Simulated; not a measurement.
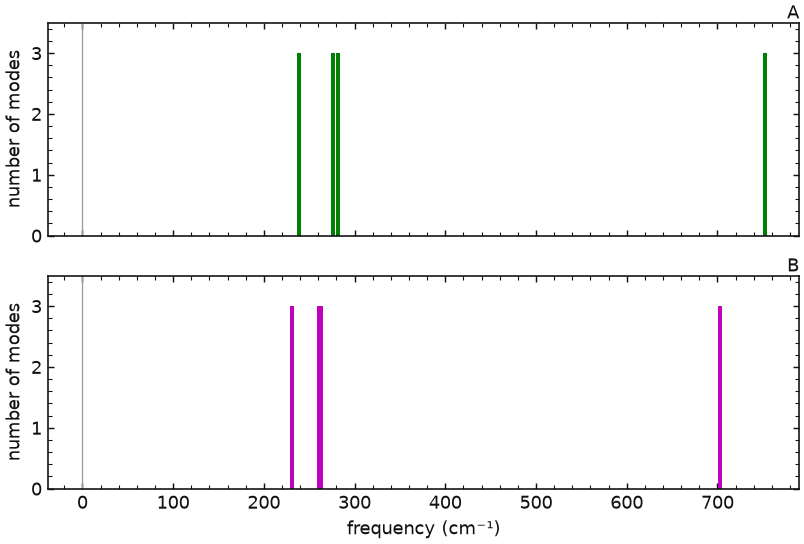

The figure compares two calculations of the zone-centre optical phonon frequencies (the three acoustic modes are left out). The first is for Ti₃AlC, space group Pm-3m (No. 221).

Starting cell:
```
CELL_PARAMETERS angstrom
4.08174 0.00000 0.00000
0.00000 4.08174 0.00000
0.00000 0.00000 4.08174
ATOMIC_POSITIONS crystal
Ti 0.50000 0.50000 0.00000
Ti 0.50000 0.00000 0.50000
Ti 0.00000 0.50000 0.50000
Al 0.00000 0.00000 0.00000
C 0.50000 0.50000 0.50000
```

Method: harmonic phonon frequencies at the zone centre with atoms at rest in the given cell, without the long-range term of polar modes, the three translations left out, imaginary frequencies are negative; plane waves with PAW datasets, Γ-centred k mesh. Level: PBEsol, no spin polarisation.

- wave cutoff: 420 eV
- k mesh: 10×10×10
- occupations: Fermi–Dirac
- smearing width: 0.15 eV
- pressure: 8 GPa
- phonon method: linear response

In the second, the cell is expanded by 4.6 % in volume, to 14.23 Å³/atom, with shape and atoms relaxed (pressure 0 GPa against 8). The second calculation uses k mesh 8×8×8.

Which of A and B is the second calculation, and what did the change do?

Answer. B. The highest mode falls from 752.3 to 702.9 cm⁻¹ (−6.6 %) and the lowest optical mode falls from 238.6 to 231.1 cm⁻¹ (−3.1 %). The shift of the highest mode amounts to a Grüneisen parameter of 1.50.

For both, limits of the calculation: metal sensitive to the k mesh.

Of two timed runs behind this (PBEsol phonon), the shorter took 31 s of wall time and the longer 52 s, on 2 threads of Intel Xeon 6975P-C (Granite Rapids). Launch command: `dft run input.yaml --threads 2 --pin off --max-ram 7168MiB --backend cpu --events-out ev --progress --plain --runs-dir out`. The hosts were shared with other jobs. The program was a development build.
